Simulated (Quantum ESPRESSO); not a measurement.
# MnH$_{2}$O$_{2}$: 7 runs along one coordinate

System: MnH$_{2}$O$_{2}$ (5 atoms in the cell).
Method: Kohn-Sham DFT of a periodic cell, LDA, GBRV 1.5 LDA, spin-polarised (Quantum ESPRESSO 7.5).

The 7 runs differ only in the geometry, by an even scaling of the cell at fixed fractional positions. The structure derives from an entry of the Crystallography Open Database.

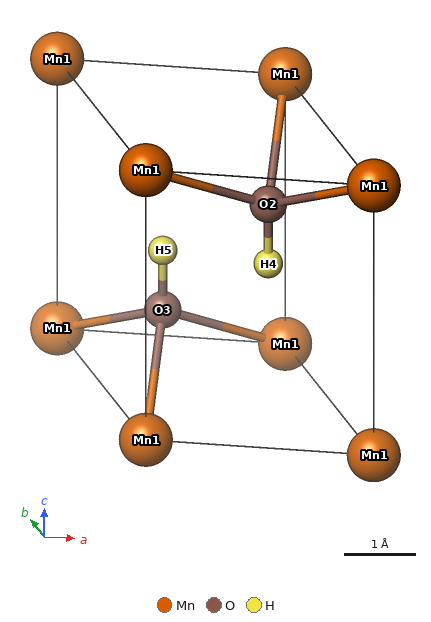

Figure 1. The structure of run 4 (ball-and-stick view of the cell of the calculation, seen at an oblique angle; atoms are numbered from 1 in the order of the input). An atom can appear more than once, as a periodic image.

## Input of run 4
```
&CONTROL
  calculation = 'scf'
  prefix = 'pwscf'
  outdir = './tmp'
  pseudo_dir = './pseudo'
  tstress = .true.
  disk_io = 'nowf'
/
&SYSTEM
  ibrav = 0
  nat = 5
  ntyp = 3
  ecutwfc = 45
  ecutrho = 360
  nbnd = 25
  occupations = 'smearing'
  smearing = 'fd'
  degauss = 0.00367493
  nspin = 2
  starting_magnetization(1) = 0.2667
  starting_magnetization(2) = 0
  starting_magnetization(3) = 0
/
&ELECTRONS
  conv_thr = 1d-09
  electron_maxstep = 120
  mixing_beta = 0.3
/
ATOMIC_SPECIES
Mn    54.9380 mn_lda_v1.5.uspp.F.UPF
O     15.9990 o_lda_v1.2.uspp.F.UPF
H      1.0080 h_lda_v1.4.uspp.F.UPF
CELL_PARAMETERS angstrom
   3.2500000000    0.0000000000    0.0000000000
  -1.6250000000    2.8145825623    0.0000000000
   0.0000000000    0.0000000000    4.4800000000
ATOMIC_POSITIONS crystal
Mn     0.0000000000    0.0000000000    0.0000000000
O      0.6666666667    0.3333333333    0.7740000000
O      0.3333333333    0.6666666667    0.2260000000
H      0.6666666667    0.3333333333    0.5540000000
H      0.3333333333    0.6666666667    0.4460000000
K_POINTS automatic
9 9 6 0 0 0
```

Command:
```bash
OMP_NUM_THREADS=1 mpirun -n 2 pw.x -nk 2 -in pw.in > pw.out
```

Run 6 differs from it as follows:
```diff
-   3.2500000000    0.0000000000    0.0000000000
-  -1.6250000000    2.8145825623    0.0000000000
-   0.0000000000    0.0000000000    4.4800000000
+   3.2927680624    0.0000000000    0.0000000000
+  -1.6463840312    2.8516207908    0.0000000000
+   0.0000000000    0.0000000000    4.5389541291
```

## Results, with one run withheld

```tsv
run	volume per atom (Å³)	free energy per atom, from the lowest run given (meV)	pressure (GPa)	gap on the mesh (eV)
1	7.704	27.64	13.87	0.10
2	7.868	15.22	9.89	0.00
3	8.032	6.70	6.25	0.00
4	8.196	1.75	2.96	0.00
5	8.360	0.00	−0.02	0.00
6	8.524	?	?	?
7	8.688	4.95	−5.16	0.00
```

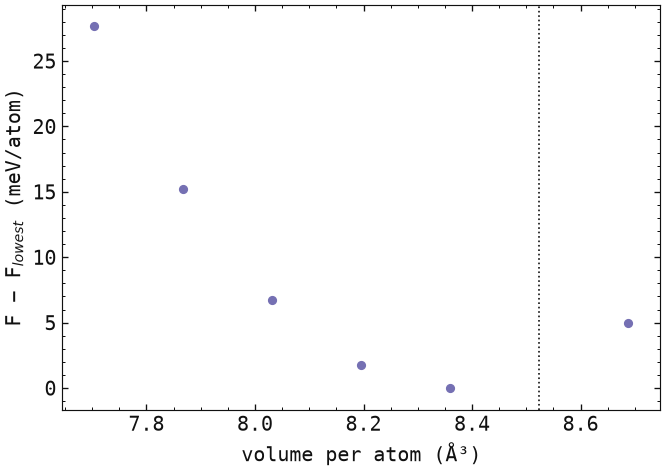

Figure 2. Free energy per atom of the runs given; the dotted line marks run 6.

What should run 6 give?

A cubic polynomial in V^(−2/3) (the Birch–Murnaghan form), fitted to the 6 runs given, misses them by at most 0.01 meV per atom. With x = V^(−2/3) − 0.24731 Å⁻², it reads F = 3.3149 + 1383.3 x + 1.4388e+05 x² + 14208 x³ (meV per atom). At run 6 it gives 1.16 meV per atom, and the run itself gives 1.15. The slope of the fit gives a pressure −dF/dV of −2.46 GPa there, and the run prints −2.72 GPa. The two needn't agree exactly: the fit is approximate, and the printed stress carries an error of its own. The fit has its minimum at 8.374 Å³ per atom, where V d²F/dV² gives 144 GPa. Cell shape and fractional positions are held, so this is the stiffness under even scaling; the relaxed bulk modulus wasn't computed and can be far lower in a crystal of layers, chains or molecules like this one. The gap on the mesh lies between 0.00 eV (run 2) and 0.10 eV (run 1); run 6 has 0.00 eV. These are gaps of this functional on this mesh, which can miss the band edges; they aren't the measured gap.

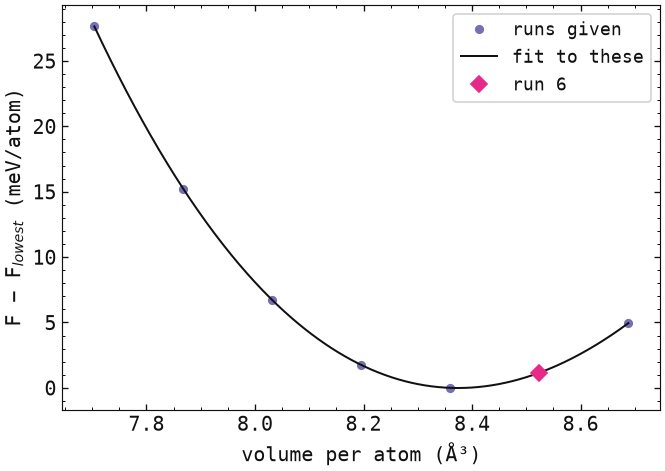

Figure 3. The fit and the withheld run.

## Some lines of the output (run 6)
```
[...]
     total energy              =    -278.13255495 Ry
     total energy              =    -278.13350066 Ry
     total energy              =    -278.13373887 Ry
     total energy              =    -278.13374385 Ry
     total energy              =    -278.13375547 Ry
     total energy              =    -278.13375637 Ry
     total energy              =    -278.13375662 Ry
     total energy              =    -278.13375665 Ry
     total energy              =    -278.13375666 Ry
     the Fermi energy is     8.2038 ev
!    total energy              =    -278.13375666 Ry
     The total energy is F=E-TS. E is the sum of the following terms:
     Computing stress (Cartesian axis) and pressure
          total   stress  (Ry/bohr**3)                   (kbar)     P=      -27.20
```

Notes on the run: negative rho.

Run times: 7 timed runs behind this (LDA single point; inputs of 5 atoms) took 39 to 59 s of wall time each (median 52 s), on 2 MPI ranks of Intel Xeon Platinum 8375C (Ice Lake). The hosts were shared, so the times are rough.
